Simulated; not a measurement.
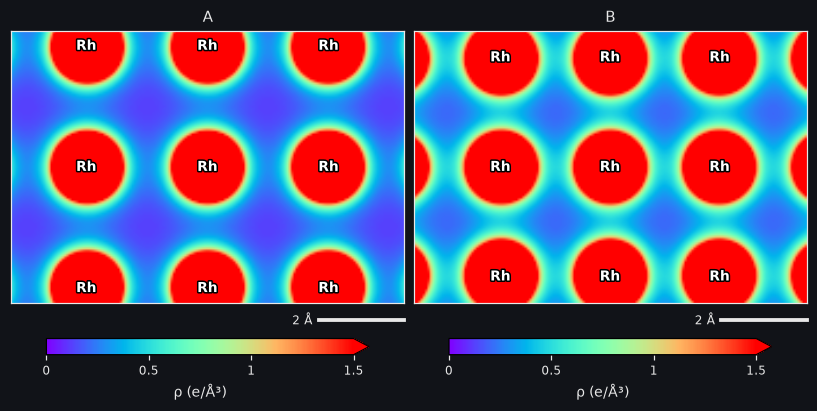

Rh. The valence charge density (pseudo) of two cells that differ in size and shape, on the (110) plane of each (indices in the axes of the calculation cell), at one length scale and on one colour scale; one has 12.1 and the other 15.9 Å³ an atom.

Computed without spin polarisation.

Method: DFT PBEsol, scalar-relativistic, plane waves, PAW.

In a PAW calculation such maps are meaningful between the atoms, not at the nuclei.

The larger cell:

```cif
data_structure
_symmetry_space_group_name_H-M 'P 1'
_symmetry_Int_Tables_number 1
_cell_length_a 2.8237
_cell_length_b 2.8237
_cell_length_c 2.8237
_cell_angle_alpha 60.000
_cell_angle_beta 60.000
_cell_angle_gamma 60.000
_cell_volume 15.92
loop_
_atom_site_label
_atom_site_type_symbol
_atom_site_fract_x
_atom_site_fract_y
_atom_site_fract_z
_atom_site_occupancy
Rh1 Rh 0.00000 0.00000 0.00000 1
```

The smaller cell: a = 2.589 Å, b = 2.589 Å, c = 2.555 Å, α = 60.43°, β = 60.43°, γ = 59.14°.

**Which is the denser cell? Describe the effect of the change.**

Panel B is the smaller cell, by 24 % in volume. From the larger cell to the smaller, the shortest Rh–Rh contact goes from 2.82 to 2.55 Å, and the density at its midpoint from 0.29 to 0.49 e/Å³; the pressure goes from −32 to 43 GPa.

Cost: of two timed runs behind this (PBEsol single point), the shorter needed 3 s of wall time and the longer 6.9 s, on one thread of Intel Xeon Platinum 8488C (Sapphire Rapids). Launch command: `dft run input.yaml --threads 1 --pin off --max-ram 2560MiB --backend cpu --events-out ev --progress --plain --runs-dir out`. The hosts were shared, so the times are rough. The program was a development build.
